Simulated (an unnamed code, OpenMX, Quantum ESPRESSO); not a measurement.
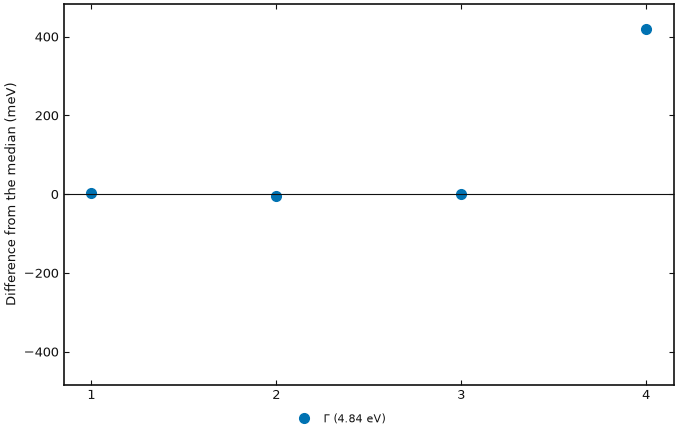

Lowest conduction level at Γ, counted from the valence-band top at Γ, for SiO₂, space group I4_122 (No. 98), 12 atoms in the primitive cell; a = 5.676 Å, c = 11.320 Å (tetragonal axes). Four runs by three programs used PBE (no spin polarisation, no spin-orbit coupling) on the same cell and 7×7×7 k mesh. The plot shows each result less the median of the plane-wave and all-electron runs, which the legend gives.

### The programs are the unnamed code, unnamed-code LAPW, OpenMX and Quantum ESPRESSO. Which number lies farthest out, and which program is it likely to be?

Number 4, off by +420 meV at Γ; it is OpenMX (local basis). The numbers: 1 unnamed-code LAPW; 2 the unnamed code; 3 Quantum ESPRESSO; 4 OpenMX.

The plane-wave and all-electron programs (unnamed code, Quantum ESPRESSO and unnamed-code LAPW) agree within 7 meV at this point. OpenMX departs by +420 meV (at Γ).

| program | kind | valence electrons | Γ (eV) |
| --- | --- | --- | --- |
| unnamed-code LAPW | all-electron | – | 4.842 |
| unnamed code | plane waves | 64 | 4.836 |
| Quantum ESPRESSO | plane waves | 64 | 4.840 |
| OpenMX | local basis | 64 | 5.261 |

Settings. all-electron LAPW, 7×7×7 k mesh in the self-consistent step, Fermi-Dirac smearing of 0.05 eV (unnamed code). Unnamed-code PAW, 420 eV cutoff, Fermi-Dirac smearing of 0.05 eV (unnamed code). SSSP 1.3 efficiency PBE, 748 eV cutoff, Fermi-Dirac smearing of 0.05 eV (Quantum ESPRESSO 7.5). OpenMX 2013 PBE set, Si7.0-s2p2d1, O6.0-s2p2d1, grid cutoff 400 Ry, Fermi-Dirac smearing of 0.05 eV (OpenMX 3.8.5).

LDA, GGA and most meta-GGA functionals understate gaps. The usual form of SiO2 is α-quartz. OpenMX: the basis of atomic orbitals isn't converged, which shifts gaps and empty levels.

Timing (inputs of 12 atoms): PBE single point in the unnamed code, 7.2 s on 4 threads. Time covers all that its run computed. The hosts were shared, and the unnamed code was a development build.
